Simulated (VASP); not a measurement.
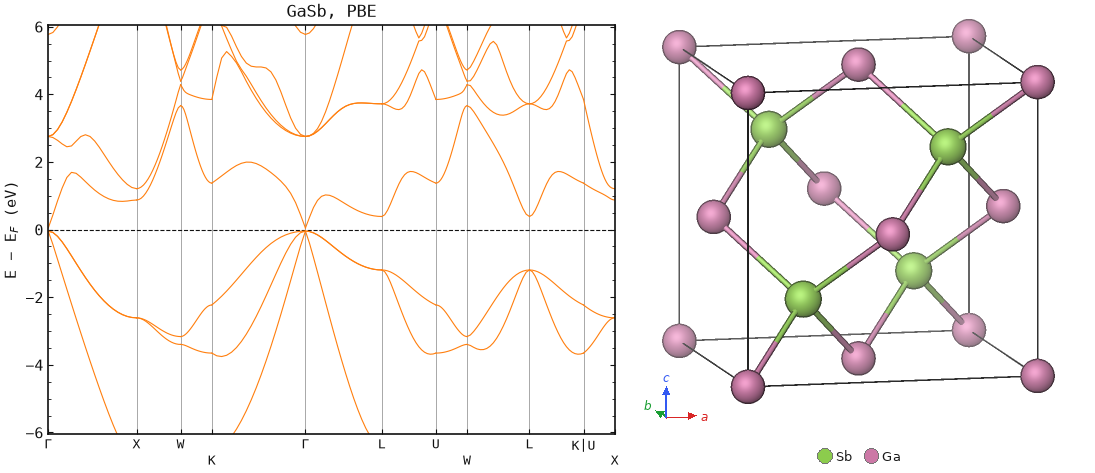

Band structure, beside the structure. Energies are counted from the Fermi level.

System: zincblende GaSb, space group F-43m (No. 216), 2 atoms in the primitive cell.

Space group F-43m (No. 216). a = 6.118 Å, b = 6.118 Å, c = 6.118 Å, α = 90.00°, β = 90.00°, γ = 90.00°
```
atom  site  symmetry       x       y       z
  Sb    4c      -43m  0.2500  0.2500  0.2500
  Ga    4a      -43m  0.0000  0.0000  0.0000
```

Computed with VASP 6.6.1: PBE, VASP PAW PBE potentials, release 54 (Sb, Ga), no spin polarisation, no spin-orbit coupling, 8×8×8 k mesh, 500 eV cutoff, Fermi-Dirac smearing of 0.05 eV.

What does the band structure say about the gap?

The bands leave a gap. The gap along this path is 0.09 eV and direct: both edges lie at Γ. It is not wide against the smearing used.

What are the direct gaps at W, U and L?

The direct gaps are 6.83 eV at W, 3.60 eV at U and 1.58 eV at L.

How much do the top valence band and the lowest conduction band disperse along the path?

The top valence band spans 3.1 eV and the lowest conduction band 3.6 eV.

Spin-orbit coupling is left out, which matters for Sb and can close so small a gap. LDA, GGA and most meta-GGA functionals understate gaps. The potentials hold the d shell of Ga in the core, which widens gaps.

The PBE band structure behind this (2 atoms in its input) needed 39 s of wall time on one MPI rank of Intel Xeon Platinum 8488C (Sapphire Rapids). The command was `mpirun -np 1 vasp_std > vasp.out`. The host was shared with other jobs.
